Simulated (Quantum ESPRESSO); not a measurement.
# Electronic-structure run, with input and output: TaSe2 (part 1 of 2)

- system: TaSe2 (P-3m1, 3 atoms in the cell)
- method: Kohn-Sham DFT of a periodic cell, LDA, GBRV 1.5 LDA, no spin polarisation (Quantum ESPRESSO 7.5)

The structure derives from a Materials Project entry.

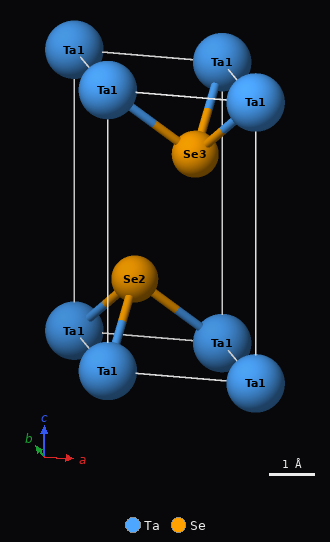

**Figure 1.** The input geometry (ball-and-stick view of the cell of the calculation, seen slightly off an axis; atoms are numbered from 1 in the order of the input).

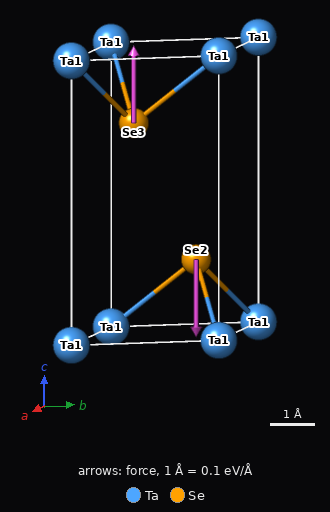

**Figure 2.** Forces on the atoms as pink arrows (ball-and-stick view of the cell of the calculation, seen slightly off an axis; atoms are numbered from 1 in the order of the input). The largest act on Se2, Se3 (0.18 eV/Å). The geometry is not a stationary point of this energy.

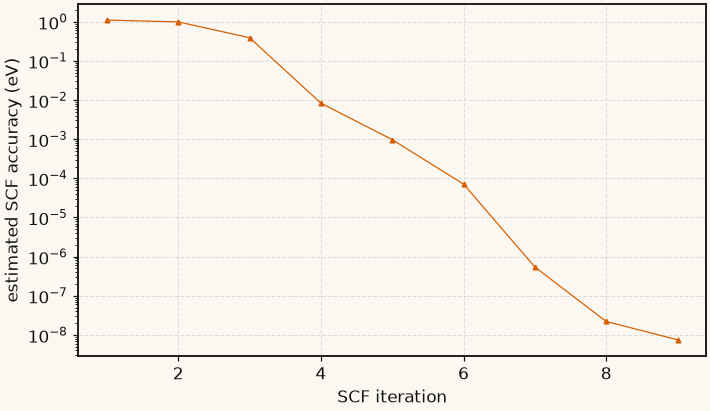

**Figure 3.** Convergence of the self-consistent field: estimated SCF accuracy against the iteration. The field takes 9 iterations in all.

These pictures come from the run below.

### Input file
```
&CONTROL
  calculation = 'scf'
  prefix = 'pwscf'
  outdir = './tmp'
  pseudo_dir = './pseudo'
  tprnfor = .true.
  tstress = .true.
  disk_io = 'low'
/
&SYSTEM
  ibrav = 0
  celldm(1) = 8
  nat = 3
  ntyp = 2
  ecutwfc = 56
  ecutrho = 448
  nbnd = 19
  occupations = 'smearing'
  smearing = 'fd'
  degauss = 0.00367493
/
&ELECTRONS
  conv_thr = 6d-10
  electron_maxstep = 120
  mixing_beta = 0.5
/
ATOMIC_SPECIES
Ta   180.9479 ta_lda_v1.uspp.F.UPF
Se    78.9710 se_lda_v1.uspp.F.UPF
CELL_PARAMETERS alat
  0.8290813564398   0.0000000000000   0.0000000000000
 -0.4145406782317   0.7180055164822   0.0000000000000
  0.0000000000000   0.0000000000000   1.5589292948619
ATOMIC_POSITIONS crystal
Ta     0.0000000000    0.0000000000    0.0000000000
Se     0.3333333333    0.6666666667    0.2466072700
Se     0.6666666667    0.3333333333    0.7533927300
K_POINTS automatic
9 9 4 0 0 0
```

### File bands.in
```
&CONTROL
  calculation = 'bands'
  prefix = 'pwscf'
  outdir = './tmp'
  pseudo_dir = './pseudo'
  disk_io = 'low'
  verbosity = 'high'
/
&SYSTEM
  ibrav = 0
  celldm(1) = 8
  nat = 3
  ntyp = 2
  ecutwfc = 56
  ecutrho = 448
  nbnd = 19
  occupations = 'smearing'
  smearing = 'fd'
  degauss = 0.00367493
/
&ELECTRONS
  conv_thr = 1d-08
  electron_maxstep = 120
  mixing_beta = 0.5
  diago_full_acc = .true.
  startingwfc = 'random'
/
ATOMIC_SPECIES
Ta   180.9479 ta_lda_v1.uspp.F.UPF
Se    78.9710 se_lda_v1.uspp.F.UPF
CELL_PARAMETERS alat
  0.8290813564398   0.0000000000000   0.0000000000000
 -0.4145406782317   0.7180055164822   0.0000000000000
  0.0000000000000   0.0000000000000   1.5589292948619
ATOMIC_POSITIONS crystal
Ta     0.0000000000    0.0000000000    0.0000000000
Se     0.3333333333    0.6666666667    0.2466072700
Se     0.6666666667    0.3333333333    0.7533927300
K_POINTS crystal
60
 0.0000000000  0.0000000000  0.0000000000 1
 0.0625000000  0.0000000000  0.0000000000 1
 0.1250000000  0.0000000000  0.0000000000 1
 0.1875000000  0.0000000000  0.0000000000 1
 0.2500000000  0.0000000000  0.0000000000 1
 0.3125000000  0.0000000000  0.0000000000 1
 0.3750000000  0.0000000000  0.0000000000 1
 0.4375000000  0.0000000000  0.0000000000 1
 0.5000000000  0.0000000000  0.0000000000 1
 0.4583333333  0.0833333333  0.0000000000 1
 0.4166666667  0.1666666667  0.0000000000 1
 0.3750000000  0.2500000000  0.0000000000 1
 0.3333333333  0.3333333333  0.0000000000 1
 0.3000000000  0.3000000000  0.0000000000 1
 0.2666666667  0.2666666667  0.0000000000 1
 0.2333333333  0.2333333333  0.0000000000 1
 0.2000000000  0.2000000000  0.0000000000 1
 0.1666666667  0.1666666667  0.0000000000 1
 0.1333333333  0.1333333333  0.0000000000 1
 0.1000000000  0.1000000000  0.0000000000 1
 0.0666666667  0.0666666667  0.0000000000 1
 0.0333333333  0.0333333333  0.0000000000 1
 0.0000000000  0.0000000000  0.0000000000 1
 0.0000000000  0.0000000000  0.1666666667 1
 0.0000000000  0.0000000000  0.3333333333 1
 0.0000000000  0.0000000000  0.5000000000 1
 0.0555555556  0.0000000000  0.5000000000 1
 0.1111111111  0.0000000000  0.5000000000 1
 0.1666666667  0.0000000000  0.5000000000 1
 0.2222222222  0.0000000000  0.5000000000 1
 0.2777777778  0.0000000000  0.5000000000 1
 0.3333333333  0.0000000000  0.5000000000 1
 0.3888888889  0.0000000000  0.5000000000 1
 0.4444444444  0.0000000000  0.5000000000 1
 0.5000000000  0.0000000000  0.5000000000 1
 0.4666666667  0.0666666667  0.5000000000 1
 0.4333333333  0.1333333333  0.5000000000 1
 0.4000000000  0.2000000000  0.5000000000 1
 0.3666666667  0.2666666667  0.5000000000 1
 0.3333333333  0.3333333333  0.5000000000 1
 0.3030303030  0.3030303030  0.5000000000 1
 0.2727272727  0.2727272727  0.5000000000 1
 0.2424242424  0.2424242424  0.5000000000 1
 0.2121212121  0.2121212121  0.5000000000 1
 0.1818181818  0.1818181818  0.5000000000 1
 0.1515151515  0.1515151515  0.5000000000 1
 0.1212121212  0.1212121212  0.5000000000 1
 0.0909090909  0.0909090909  0.5000000000 1
 0.0606060606  0.0606060606  0.5000000000 1
 0.0303030303  0.0303030303  0.5000000000 1
 0.0000000000  0.0000000000  0.5000000000 1
 0.5000000000  0.0000000000  0.5000000000 1
 0.5000000000  0.0000000000  0.3750000000 1
 0.5000000000  0.0000000000  0.2500000000 1
 0.5000000000  0.0000000000  0.1250000000 1
 0.5000000000  0.0000000000  0.0000000000 1
 0.3333333333  0.3333333333  0.0000000000 1
 0.3333333333  0.3333333333  0.1666666667 1
 0.3333333333  0.3333333333  0.3333333333 1
 0.3333333333  0.3333333333  0.5000000000 1
```

Command:
```bash
OMP_NUM_THREADS=1 mpirun -n 2 pw.x -nk 2 -in pw.in > pw.out
OMP_NUM_THREADS=1 mpirun -n 2 pw.x -nk 2 -in bands.in > bands.out
```

### What the program printed
```
This program is part of the open-source Quantum ESPRESSO suite
     for quantum simulation of materials; please cite
         "P. Giannozzi et al., J. Phys.:Condens. Matter 21 395502 (2009);
         "P. Giannozzi et al., J. Phys.:Condens. Matter 29 465901 (2017);
         "P. Giannozzi et al., J. Chem. Phys. 152 154105 (2020);
          URL
     in publications or presentations arising from this work. More details at

     Message from routine setup:
     using ibrav=0 with symmetry is DISCOURAGED, use correct ibrav instead

     K-points division:     npool     =       2
     Subspace diagonalization in iterative solution of the eigenvalue problem:
     a serial algorithm will be used

     G-vector sticks info
     --------------------
     sticks:   dense  smooth     PW     G-vecs:    dense   smooth      PW
     Sum        1369     673    199                76237    26903    4383

     Using Slab Decomposition

     bravais-lattice index     =            0
     lattice parameter (alat)  =       8.0000  a.u.
     unit-cell volume          =     475.1397 (a.u.)^3
     number of atoms/cell      =            3
     number of atomic types    =            2
     number of electrons       =        25.00
     number of Kohn-Sham states=           19
     kinetic-energy cutoff     =      56.0000  Ry
     charge density cutoff     =     448.0000  Ry
     scf convergence threshold =      6.0E-10
     mixing beta               =       0.5000
     number of iterations used =            8  plain     mixing
     Exchange-correlation= SLA  PZ   NOGX NOGC
                           (   1   1   0   0   0   0   0)

     celldm(1)=   8.000000  celldm(2)=   0.000000  celldm(3)=   0.000000
     celldm(4)=   0.000000  celldm(5)=   0.000000  celldm(6)=   0.000000

     crystal axes: (cart. coord. in units of alat)
               a(1) = (   0.829081   0.000000   0.000000 )
               a(2) = (  -0.414541   0.718006   0.000000 )
               a(3) = (   0.000000   0.000000   1.558929 )

     reciprocal axes: (cart. coord. in units 2 pi/alat)
               b(1) = (  1.206154  0.696373 -0.000000 )
               b(2) = (  0.000000  1.392747  0.000000 )
               b(3) = (  0.000000 -0.000000  0.641466 )

     PseudoPot. # 1 for Ta read from file:
     ta_lda_v1.uspp.F.UPF
     Pseudo is Ultrasoft + core correction, Zval = 13.0
     Generated by new atomic code, or converted to UPF format
     Using radial grid of  921 points,  7 beta functions with:
                l(1) =   0
                l(2) =   0
                l(3) =   1
                l(4) =   1
                l(5) =   2
                l(6) =   2
                l(7) =   3
     Q(r) pseudized with  6 coefficients,  rinner =    1.300   1.300   1.300
                                                       1.300   1.300   1.300
                                                       1.300

     PseudoPot. # 2 for Se read from file:
     se_lda_v1.uspp.F.UPF
     Pseudo is Ultrasoft + core correction, Zval =  6.0
     Generated by new atomic code, or converted to UPF format
     Using radial grid of  877 points,  6 beta functions with:
                l(1) =   0
                l(2) =   0
                l(3) =   1
                l(4) =   1
                l(5) =   2
                l(6) =   2
     Q(r) pseudized with  8 coefficients,  rinner =    1.300   1.300   1.300
                                                       1.300   1.300

     atomic species   valence    mass     pseudopotential
     Ta               13.00   180.94790     Ta( 1.00)
     Se                6.00    78.97100     Se( 1.00)

     12 Sym. Ops., with inversion, found

   Cartesian axes

     site n.     atom                  positions (alat units)
         1        Ta     tau(   1) = (   0.0000000   0.0000000   0.0000000  )
         2        Se     tau(   2) = (  -0.0000000   0.4786703   0.3844433  )
         3        Se     tau(   3) = (   0.4145407   0.2393352   1.1744860  )

     number of k points=    43  Fermi-Dirac smearing, width (Ry)=  0.0037
                       cart. coord. in units 2pi/alat
        k(    1) = (   0.0000000   0.0000000   0.0000000), wk =   0.0061728
        k(    2) = (   0.0000000   0.0000000   0.1603665), wk =   0.0123457
        k(    3) = (   0.0000000   0.0000000  -0.3207330), wk =   0.0061728
        k(    4) = (   0.0000000   0.1547497   0.0000000), wk =   0.0370370
        k(    5) = (   0.0000000   0.1547497   0.1603665), wk =   0.0370370
        k(    6) = (   0.0000000   0.1547497  -0.3207330), wk =   0.0370370
        k(    7) = (   0.0000000   0.3094993   0.0000000), wk =   0.0370370
        k(    8) = (   0.0000000   0.3094993   0.1603665), wk =   0.0370370
        k(    9) = (   0.0000000   0.3094993  -0.3207330), wk =   0.0370370
        k(   10) = (   0.0000000   0.4642490   0.0000000), wk =   0.0370370
        k(   11) = (   0.0000000   0.4642490   0.1603665), wk =   0.0370370
        k(   12) = (   0.0000000   0.4642490  -0.3207330), wk =   0.0370370
        k(   13) = (   0.0000000   0.6189986   0.0000000), wk =   0.0370370
        k(   14) = (   0.0000000   0.6189986   0.1603665), wk =   0.0370370
        k(   15) = (   0.0000000   0.6189986  -0.3207330), wk =   0.0370370
        k(   16) = (   0.1340171   0.2321245   0.0000000), wk =   0.0370370
        k(   17) = (   0.1340171   0.2321245   0.1603665), wk =   0.0740741
        k(   18) = (   0.1340171   0.2321245  -0.3207330), wk =   0.0370370
        k(   19) = (   0.1340171   0.3868742   0.0000000), wk =   0.0740741
        k(   20) = (   0.1340171   0.3868742   0.1603665), wk =   0.0740741
        k(   21) = (   0.1340171   0.3868742  -0.3207330), wk =   0.0740741
        k(   22) = (   0.1340171   0.5416238   0.0000000), wk =   0.0740741
        k(   23) = (   0.1340171   0.5416238   0.1603665), wk =   0.0740741
        k(   24) = (   0.1340171   0.5416238  -0.3207330), wk =   0.0740741
        k(   25) = (   0.1340171   0.6963735   0.0000000), wk =   0.0370370
        k(   26) = (   0.1340171   0.6963735   0.1603665), wk =   0.0740741
        k(   27) = (   0.1340171   0.6963735  -0.3207330), wk =   0.0370370
        k(   28) = (   0.2680343   0.4642490   0.0000000), wk =   0.0370370
        k(   29) = (   0.2680343   0.4642490   0.1603665), wk =   0.0740741
        k(   30) = (   0.2680343   0.4642490  -0.3207330), wk =   0.0370370
        k(   31) = (   0.2680343   0.6189986   0.0000000), wk =   0.0740741
        k(   32) = (   0.2680343   0.6189986   0.1603665), wk =   0.0740741
        k(   33) = (   0.2680343   0.6189986  -0.3207330), wk =   0.0740741
        k(   34) = (   0.4020514   0.6963735   0.0000000), wk =   0.0123457
        k(   35) = (   0.4020514   0.6963735   0.1603665), wk =   0.0246914
        k(   36) = (   0.4020514   0.6963735  -0.3207330), wk =   0.0123457
        k(   37) = (   0.0000000   0.1547497  -0.1603665), wk =   0.0370370
        k(   38) = (   0.0000000   0.3094993  -0.1603665), wk =   0.0370370
        k(   39) = (   0.0000000   0.4642490  -0.1603665), wk =   0.0370370
        k(   40) = (   0.0000000   0.6189986  -0.1603665), wk =   0.0370370
        k(   41) = (  -0.1340171   0.3868742  -0.1603665), wk =   0.0740741
        k(   42) = (  -0.1340171   0.5416238  -0.1603665), wk =   0.0740741
        k(   43) = (  -0.2680343   0.6189986  -0.1603665), wk =   0.0740741

     Dense  grid:    76237 G-vectors     FFT dimensions: (  45,  45,  90)

     Smooth grid:    26903 G-vectors     FFT dimensions: (  32,  32,  60)

     Initial potential from superposition of free atoms

     starting charge      24.9990, renormalised to      25.0000

     negative rho (up, down):  9.178E-02 0.000E+00
     Starting wfcs are   21 randomized atomic wfcs

     Self-consistent Calculation

     iteration #  1     ecut=    56.00 Ry     beta= 0.50
     Davidson diagonalization with overlap
     ethr =  1.00E-02,  avg # of iterations =  3.6

     Threshold (ethr) on eigenvalues was too large:
     Diagonalizing with lowered threshold

     Davidson diagonalization with overlap
     ethr =  3.10E-04,  avg # of iterations =  1.8

     negative rho (up, down):  9.438E-02 0.000E+00

     total energy              =    -228.45254226 Ry
     estimated scf accuracy    <       0.08098374 Ry

     iteration #  2     ecut=    56.00 Ry     beta= 0.50
     Davidson diagonalization with overlap
     ethr =  3.24E-04,  avg # of iterations =  2.0

     negative rho (up, down):  9.522E-02 0.000E+00

     total energy              =    -228.45144009 Ry
     estimated scf accuracy    <       0.07253783 Ry

     iteration #  3     ecut=    56.00 Ry     beta= 0.50
     Davidson diagonalization with overlap
     ethr =  2.90E-04,  avg # of iterations =  2.0

     negative rho (up, down):  9.628E-02 0.000E+00

     total energy              =    -228.46703426 Ry
     estimated scf accuracy    <       0.02856260 Ry

     iteration #  4     ecut=    56.00 Ry     beta= 0.50
     Davidson diagonalization with overlap
     ethr =  1.14E-04,  avg # of iterations =  1.1

     negative rho (up, down):  9.724E-02 0.000E+00

     total energy              =    -228.47007634 Ry
     estimated scf accuracy    <       0.00060748 Ry

     iteration #  5     ecut=    56.00 Ry     beta= 0.50
     Davidson diagonalization with overlap
     ethr =  2.43E-06,  avg # of iterations =  5.5

     negative rho (up, down):  9.735E-02 0.000E+00

     total energy              =    -228.47019381 Ry
     estimated scf accuracy    <       0.00007098 Ry

     iteration #  6     ecut=    56.00 Ry     beta= 0.50
     Davidson diagonalization with overlap
     ethr =  2.84E-07,  avg # of iterations =  2.9

     negative rho (up, down):  9.738E-02 0.000E+00

     total energy              =    -228.47021956 Ry
     estimated scf accuracy    <       0.00000522 Ry
```

Time and hardware: the LDA band structure behind this (3 atoms in its input) took 88 s of wall time on 2 MPI ranks of Arm Neoverse V2. The host was shared with other jobs, which can slow a run.
